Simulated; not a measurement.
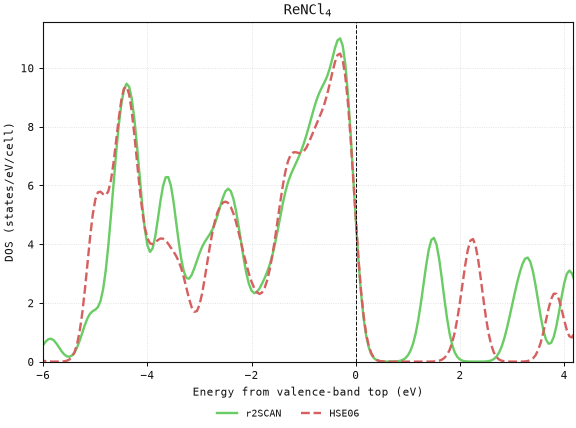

Total densities of states of ReNCl₄, space group I4 (No. 79), 6 atoms in the cell, by two methods on the same cell. The curves are built from the levels of the k mesh with Gaussians 0.4 eV wide, which also blur the band edges. Each is counted from its own valence-band top.

### What changes from one method to the other?

r2SCAN gives a gap of 1.17 eV and HSE06 gives a gap of 1.91 eV.

The meshes differ, so part of the difference in shape comes from the coarser one.

Settings. r2SCAN: DFT, r2SCAN, plane waves, PAW, no spin polarisation, 6×6×6 k mesh, 500 eV cutoff. HSE06: DFT, HSE06, plane waves, PAW, no spin polarisation, 4×4×4 k mesh, 420 eV cutoff.

Spin-orbit coupling is left out, which matters for Re.

Time and hardware: of two timed runs behind this (inputs of 6 atoms), the shorter took 14 s of wall time and the longer 98 s, on 4 threads of Arm Neoverse N1. The hosts were shared with other jobs. The program was a development build.
